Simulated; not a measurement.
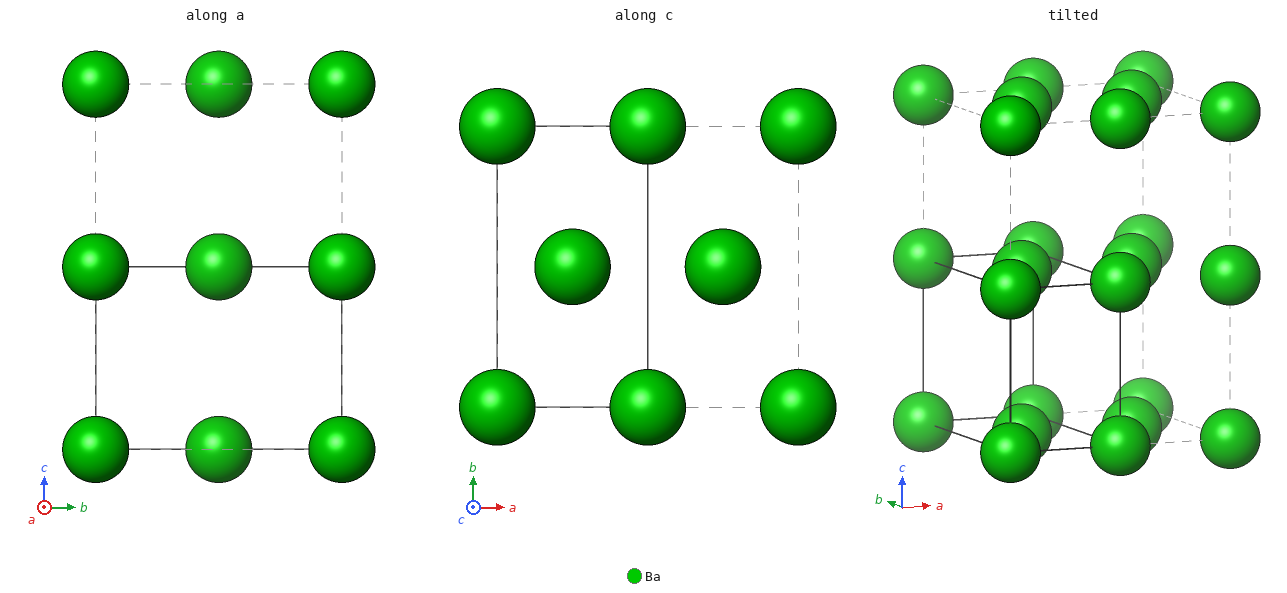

Drawn in the spheres-only manner and seen along the a axis, along the c axis and slightly off an axis. The drawing covers 2×1×2 cells, and the solid lines enclose one conventional unit cell.

The element is barium. Space group: Cmmm (No. 65). Lattice: base-centred orthorhombic. The cell holds two atoms. The neighbours of Ba are six Ba.

The structure was taken from a structure as deposited in the Crystallography Open Database. The cell was then strained or its atoms displaced on purpose. It went into a calculation with the program.

Cost: the LDA single point behind this took 6.5 s on one thread (processor not recorded). The program was a development build.
